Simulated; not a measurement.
Input of the run:

```
crystal:
  lattice:
    - [5.7102790035, 0.0, 0.0]
    - [0.0, 5.7102790035, 0.0]
    - [0.0, 0.0, 26.0427655087]
  atoms:
    - { symbol: Ti, position: [0.25, 0.25, 0.3071870381] }
    - { symbol: Ti, position: [0.25, 0.75, 0.3071870381] }
    - { symbol: Ti, position: [0.75, 0.25, 0.3071870381] }
    - { symbol: Ti, position: [0.75, 0.75, 0.3071870381] }
    - { symbol: Ti, position: [0.5, 0.5, 0.3847090855] }
    - { symbol: Ti, position: [0.5, 0.0, 0.3847090855] }
    - { symbol: Ti, position: [0.0, 0.5, 0.3847090855] }
    - { symbol: Ti, position: [0.0, 0.0, 0.3847090855] }
    - { symbol: Ti, position: [0.7554550345, 0.7480966428, 0.4629497786] }
    - { symbol: Ti, position: [0.7319670255, 0.2523239822, 0.4752495315] }
    - { symbol: Ti, position: [0.2587047304, 0.7296817996, 0.4606764235] }
    - { symbol: Ti, position: [0.2436652727, 0.2747677293, 0.4598257773] }
    - { symbol: Ti, position: [0.1726973843, 0.0012235889, 0.5385055171] }
    - { symbol: Ti, position: [-0.0318171233, 0.5117955949, 0.5480395185] }
    - { symbol: Ti, position: [0.6694633644, 0.0144809533, 0.5810982346] }
    - { symbol: Ti, position: [0.4698710269, 0.5250054609, 0.5561460677] }
    - { symbol: Os, position: [0.0500058963, -0.1808474826, 0.612460512] }
    - { symbol: O, position: [0.3595684405, -0.0153325995, 0.6032597915] }
    - { symbol: O, position: [-0.2761275308, -0.3474726044, 0.5954032819] }
    - { symbol: O, position: [-0.1513675157, 0.0813729595, 0.6356011388] }
    - { symbol: O, position: [0.2153985678, -0.5023102331, 0.6000103268] }
basis:
  ecutwfc: 420
kpoints:
  mp_grid: { grid: [4, 4, 1] }
hamiltonian:
  xc: pbe
  dispersion: d3bj
scf:
  occupations: { method: gaussian, width: 0.1 }
output:
  forces: true
  eigenvalues: true
  write_density: true
  volumetric_format: npy
efield:
  axis: 3
  dipole_correction: true
  ramp_width: 0.04
```

Command:
```bash
dft run input.yaml --threads 4 --pin off --max-ram 10240MiB --backend cpu --events-out ev --progress --plain --runs-dir out
```

What does the potential across the slab give for the work function?

The work function is 5.07 eV at the right face and 4.04 eV at the left. The vacuum level is 1.04 eV higher at the right than at the left, so the slab carries a dipole along its normal; the ramp in the vacuum, at or near the edge of the plot, is the dipole correction that keeps each side flat. The outermost atoms are 8.6 Å apart, which leaves 17.5 Å of vacuum in a cell 26.0 Å high.

The atoms aren't at rest in this cell (largest force 0.8 eV/Å), so the relaxed material can differ. Spin-orbit coupling is left out, which matters for Os.

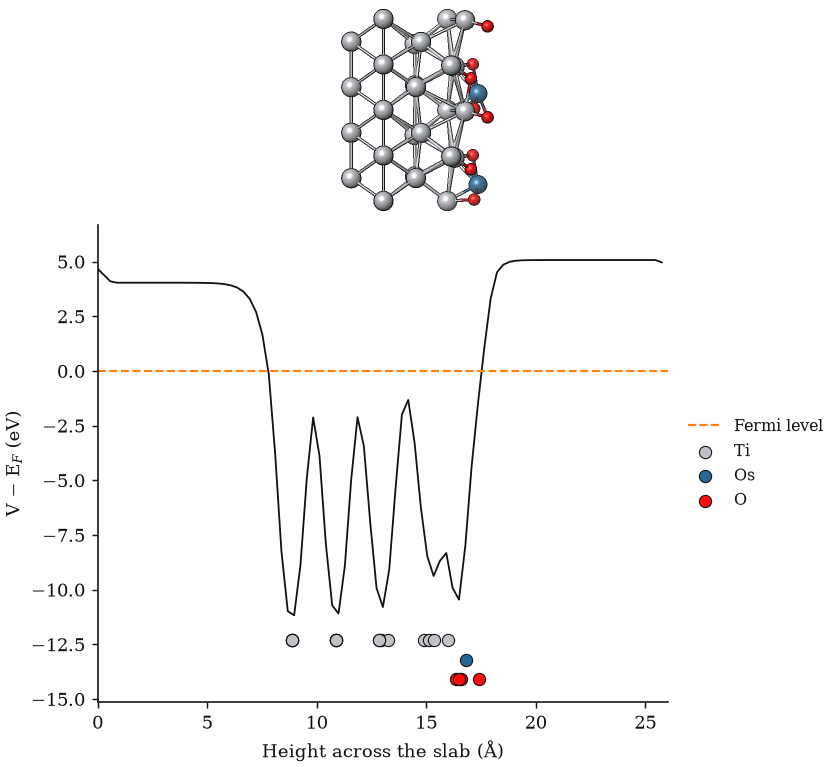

Plane-averaged electrostatic potential energy of an electron across the slab; circles at the bottom mark the heights of the atoms. The structure is drawn too.

Cost: the PBE+D3(BJ) single point behind this (21 atoms in its input) took 18 s of wall time on 4 threads of Intel Xeon 6975P-C (Granite Rapids), with a peak memory of 2.7 GiB. The host was shared with other jobs. The program was a development build.
